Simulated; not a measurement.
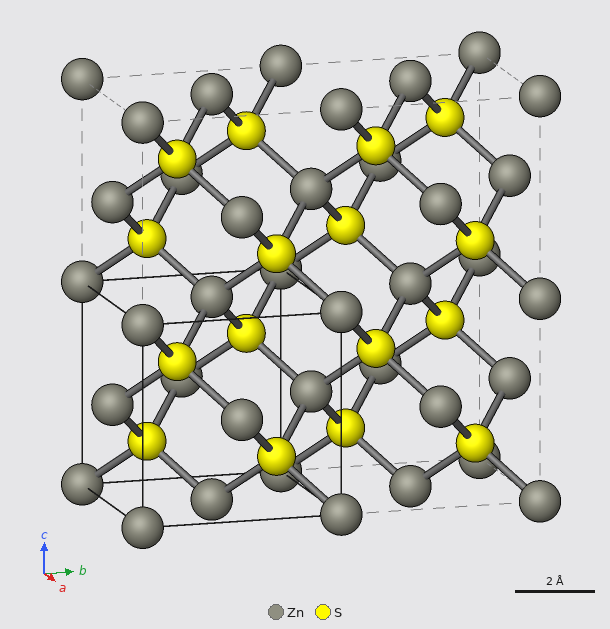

The image is a ball-and-stick drawing of a crystal, viewed slightly off an axis. One conventional unit cell is drawn solid; the view covers 1×2×2 cells.

ZnS, space group F-43m (No. 216), a = 5.26 Å, b = 5.26 Å, c = 5.26 Å, α = 90.00°, β = 90.00°, γ = 90.00°.

Results below were computed with DFT PBE, scalar-relativistic, plane waves, PAW; the settings were wavefunction cutoff 420 eV, k-points about 0.21 Å⁻¹ apart, no spin polarisation.

Question: What is the band gap, if any?

Answer: A semiconductor at this level, with a gap of 2.47 eV on the k-mesh (the true edges may lie between mesh points, so the gap can be somewhat smaller).

Question: What is the mean of the ε∞ tensor's diagonal?

Answer: ε∞ averages 5.9.

The structure comes from a structure as deposited in the Crystallography Open Database. The cell was then strained or its atoms displaced on purpose. It went into a calculation with the program.

Cost: the PBE phonon run behind this took 76 s (wall time) on one thread of Arm Neoverse V1, with a peak memory of 0.6 GiB. The host was shared with other jobs. The program was a development build.
